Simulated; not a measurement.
System: ZnSe, space group F-43m (No. 216).

Structure:
```xyz
2
Lattice="0.0000 2.8338 2.8338 2.8338 0.0000 2.8338 2.8338 2.8338 0.0000" Properties=species:S:1:pos:R:3 pbc="T T T"
Zn    0.0000    0.0000    0.0000
Se    4.2507    4.2507    4.2507
```

Computed with an electronic-structure code: all atoms of one element of a crystal moved along a line, all else fixed, by plane-wave density functional theory with PAW datasets, free energies less that of the undisturbed cell; scalar-relativistic. Level: r2SCAN, no spin polarisation.

| setting | value |
| --- | --- |
| wave cutoff | 500 eV |
| k mesh | 8×8×8 |
| occupations | Gaussian |
| smearing width | 0.05 eV |
| k shift | (0, 0, 0) (mesh steps) |
| start | as given |
| moved element | Zn |
| direction | (0.7071, 0.7071, 0) (Cartesian unit vector) |

The points at displacement −0.075, −0.025, 0.05 and 0.1 follow from computed ones by symmetry.

What does the calculation give for the energy change against displacement? The displacement takes the values −0.1000, −0.0750, −0.0500, −0.0250, 0.0000, 0.0250, 0.0500, 0.0750, 0.0875, 0.1000 Å.

The energy rises on both sides of the starting structure, which is therefore the lowest of these points. The energy change is 0.0276 eV/cell at displacement −0.1000 Å and 0.0276 eV/cell at 0.1000 Å; the lowest computed point is at displacement 0.0000 Å (0.0000 eV/cell), and no other minimum shows. The harmonic force constant k (E = k x²/2 near the start) is 5.47 eV/Å².

```csv
displacement (Å),energy change (eV/cell)
-0.1000,0.0276
-0.0750,0.0155
-0.0500,0.0069
-0.0250,0.0017
0.0000,0.0000
0.0250,0.0017
0.0500,0.0069
0.0750,0.0155
0.0875,0.0211
0.1000,0.0276
```

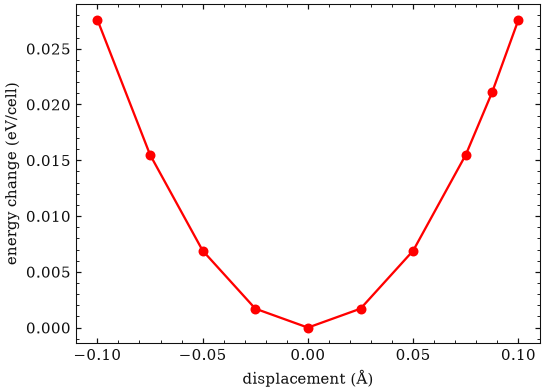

Keep in mind: reference crystal is not relaxed.

Timing: 6 of the runs behind this (r2SCAN single point; inputs of 2 atoms) took 5.4 to 12 s of wall time each (median 12 s), on one thread of Intel Xeon Platinum 8259CL (Skylake/Cascade Lake), where recorded. Some hosts were shared, so the times are rough. The program was a development build.
